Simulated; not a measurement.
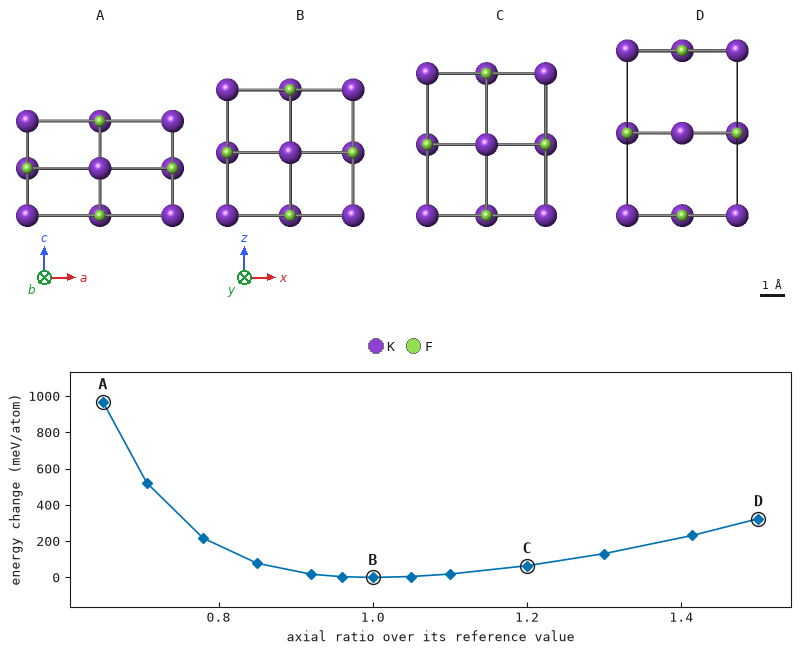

A scan of solid KF (Fm-3m): the ratio of the cell's length along z to its lengths across, counted as 1 for the reference, is changed at fixed volume (a tetragonal or Bain path), with the atoms kept at their fractional coordinates. x, y and z are the Cartesian axes of the input. The lettered frames are marked on the plot. A ball-and-stick model of the conventional cell (4 times the calculation's cell), seen along the b axis. Lengths and directions refer to the drawn axes.

Computed with DFT r2SCAN, scalar-relativistic, plane waves, PAW. Settings: plane-wave cutoff 500 eV; k-point mesh 8 × 8 × 8; occupations gaussian; smearing width 0.05 eV; no spin polarisation. Energies (free energies at the smearing named) are counted from the cell as listed in its source, which wasn't relaxed.

Question: What does the scan show?

Answer: The lowest computed point lies at the relative ratio 1.00 (0 meV/atom). The distortion takes the space group from Fm-3m to I4/mmm. At the relative ratio 1.50 the cell of the drawing goes a 5.347 → 4.671 Å, b 5.347 → 4.671 Å, c 5.347 → 7.007 Å.

The computed points:

```csv
axial ratio over its reference value,energy change (meV/atom)
0.650,969
0.707,521
0.780,217
0.850,78
0.920,18
0.960,4
1.000,0
1.050,5
1.100,19
1.200,65
1.300,131
1.414,231
1.500,324
```

Cost: 13 of the runs behind this (r2SCAN single point; inputs of 2 atoms) took 3 to 5.6 s of wall time each (median 4.4 s), on one thread of Arm Neoverse V1. Launch command: `dft run input.yaml --threads 1 --pin off --max-ram 2560MiB --backend cpu --events-out ev --progress --plain --runs-dir out`. The hosts were shared, and the program was a development build.
